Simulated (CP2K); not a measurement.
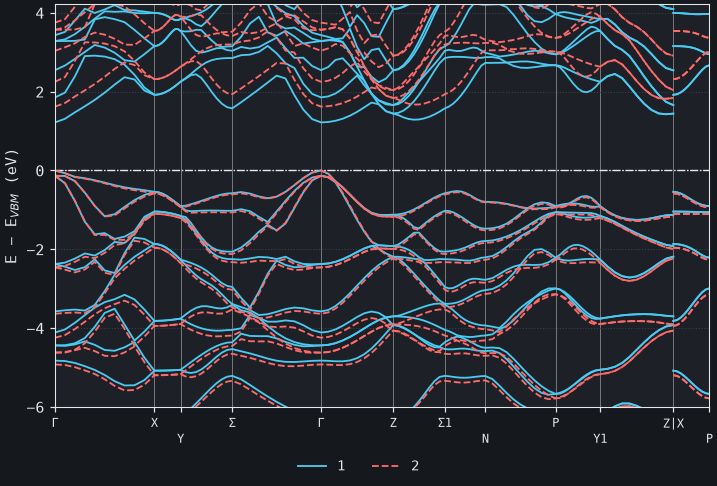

Band structures of chalcopyrite-type ZnSiP$_{2}$, space group I-42d (No. 122), 8 atoms in the primitive cell (a = 5.373 Å, c = 10.460 Å (tetragonal axes)), by two methods on the same cell. Each is counted from its own valence-band top.

Question: Which curve is which? The methods: r2SCAN, PBEsol.

Answer: 1 is PBEsol; 2 is r2SCAN. PBEsol gives a gap of 1.22 eV along the path and r2SCAN gives a gap of 1.62 eV along the path.

Settings. PBEsol: POTENTIAL_UZH Zn GTH-PBE-q12, P GTH-PBE-q5, Si GTH-PBE-q4; TZVP-MOLOPT-PBE-GTH basis, no spin polarisation, no spin-orbit coupling, 7×7×7 k mesh, Fermi-Dirac smearing of 0.05 eV (CP2K). r2SCAN: POTENTIAL_UZH Zn GTH-SCAN-q12, P GTH-SCAN-q5, Si GTH-SCAN-q4; TZVP-MOLOPT-SCAN-GTH basis, no spin polarisation, no spin-orbit coupling, 7×7×7 k mesh, Fermi-Dirac smearing of 0.05 eV (CP2K).

In reduced coordinates of the cell that was run, X is (0, 0, 0.5), Y is (−0.132, 0.132, 0.5), Σ is (−0.316, 0.316, 0.316), Z is (0.5, 0.5, −0.5), Σ1 is (0.316, 0.684, −0.316), N is (0, 0.5, 0), P is (0.25, 0.25, 0.25) and Y1 is (0.5, 0.5, −0.132). Bands are joined in order of energy. The basis of atomic orbitals isn't converged, which shifts gaps and empty levels. LDA, GGA and most meta-GGA functionals understate gaps. The cell is a database's computed one. PBEsol: the potentials were made for another functional.

Wall time of the runs with 8 atoms in the input: PBEsol band structure, 51 s; r2SCAN band structure, 1.7 min. They ran on 4 MPI ranks of Arm Neoverse V1. Launch command: `OMP_NUM_THREADS=1 mpirun -n 4 cp2k.psmp -i znsip2_bands.inp -o znsip2_bands.out`. Each time covers all that its run computed. The hosts were shared with other jobs.
